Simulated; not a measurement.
Consider SiO₂.

```cif
data_structure
_symmetry_space_group_name_H-M 'P 1'
_symmetry_Int_Tables_number 1
_cell_length_a 9.9173
_cell_length_b 8.6301
_cell_length_c 5.1625
_cell_angle_alpha 90.000
_cell_angle_beta 90.000
_cell_angle_gamma 90.000
_cell_volume 441.84
loop_
_atom_site_label
_atom_site_type_symbol
_atom_site_fract_x
_atom_site_fract_y
_atom_site_fract_z
_atom_site_occupancy
Si1 Si 0.09218 0.65020 0.49965 1
Si2 Si 0.59218 0.15020 0.99965 1
Si3 Si 0.40782 0.84980 0.99965 1
Si4 Si 0.90782 0.34980 0.49965 1
Si5 Si 0.40782 0.65020 0.49965 1
Si6 Si 0.90782 0.15020 0.99965 1
Si7 Si 0.09218 0.84980 0.99965 1
Si8 Si 0.59218 0.34980 0.49965 1
O1 O 0.05845 0.78480 0.28816 1
O2 O 0.55845 0.28480 0.78816 1
O3 O 0.44155 0.71520 0.78816 1
O4 O 0.94155 0.21520 0.28816 1
O5 O 0.44155 0.78480 0.28816 1
O6 O 0.94155 0.28480 0.78816 1
O7 O 0.05845 0.71520 0.78816 1
O8 O 0.55845 0.21520 0.28816 1
O9 O 0.25000 0.59923 0.47784 1
O10 O 0.75000 0.09923 0.97784 1
O11 O 0.25000 0.90077 0.97784 1
O12 O 0.75000 0.40077 0.47784 1
O13 O 0.00000 0.50000 0.44111 1
O14 O 0.50000 0.00000 0.94111 1
O15 O 0.00000 0.00000 0.94111 1
O16 O 0.50000 0.50000 0.44111 1
```

Space group Ima2; started from the measured structure prototype, which need not be the ambient phase.

The calculation used DFT, PBE, plane waves, PAW.

Question: Predict the valence pseudo-density and electron localisation function between the atoms.

Answer: Si–O (1.61 Å): ρ at the midpoint is about 1.2 e/Å³; the ELF peaks at about 0.85 between the atoms (a polar covalent bond).

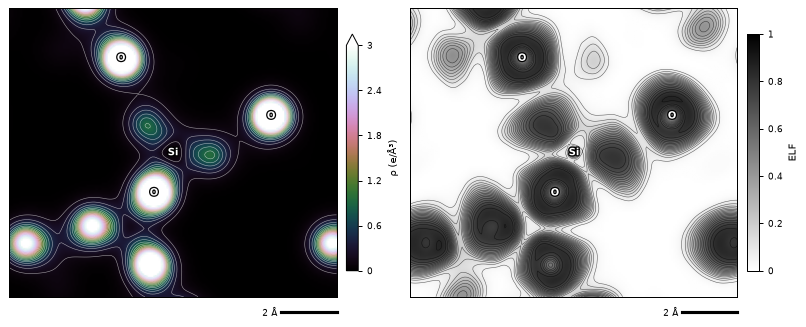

Computed valence pseudo-density and electron localisation function on the (111) plane of the conventional cell, in this order. Atoms just off the plane (Si, 0.5 Å away and O, 0.3 Å away) can leave unmarked features too.

The PBE relaxation behind this (12 atoms in its input) took 2.6 min of wall time on one NVIDIA H100 GPU, with 2 threads of AMD EPYC 7R13 (Zen 3). The host was shared with other jobs. The program was a development build.
